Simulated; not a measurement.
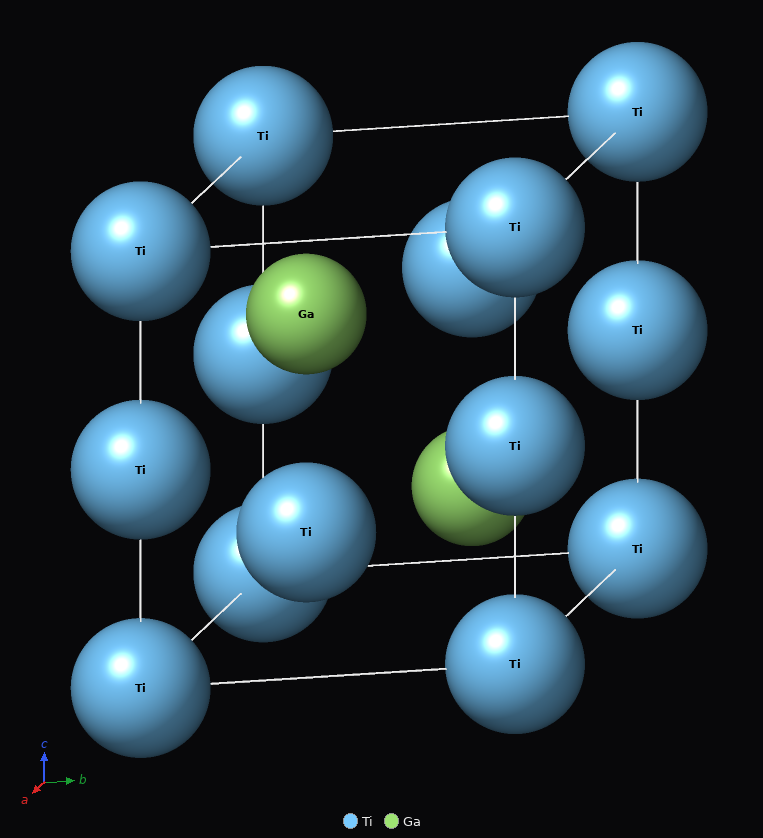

The crystal in a spheres-only representation, seen slightly off an axis. One conventional unit cell is framed, with atoms on its boundary repeated.

Ti₂Ga, Ni₂In type, space group P6_3/mmc (No. 194), a = 4.530 Å, b = 4.530 Å, c = 5.470 Å, α = 90.00°, β = 90.00°, γ = 120.00°. The starting point was a structure as deposited in the Crystallography Open Database. Earlier steps of the study may have refined or changed the cell and positions. An electronic-structure calculation with the program was run on it.

This one geometry was computed with an electronic-structure code (DFT, plane waves, PAW) at four levels of theory: PBE, PBE with spin-orbit coupling, r2SCAN and LDA.

> Which level gives the highest pressure at this volume, and what does that say about its equilibrium volume?

Highest: PBE (0.0 GPa) and PBE with spin-orbit coupling (0.0 GPa), which points to the largest equilibrium volume. Lowest, with the smallest volume: LDA (-9.0 GPa). Levels within 0.5 GPa of each other can't be told apart.

> How does the band gap change with the level of theory?

All levels give a metal.

> Collect the results in a table.

| level | cutoff (eV) | k-mesh of the run's cell | gap (eV) | pressure (GPa) |
| --- | --- | --- | --- | --- |
| PBE | 420 | 9×9×8 | metal | 0.0 |
| PBE with spin-orbit coupling | 420 | 9×9×8 | metal | 0.0 |
| r2SCAN | 500 | 9×9×8 | metal | -1.9 |
| LDA | 420 | 9×9×8 | metal | -9.0 |

Gaps are taken on the k-mesh, the band path or extra points of each run.

Wall-clock times with 6 atoms in the input: LDA single point, 98 s; PBE single point, 99 s; r2SCAN single point, 2.6 min; PBE single point with spin-orbit coupling, 5.7 min. They ran on one thread (processor not recorded). Each time covers all that its run computed. The program was a development build.
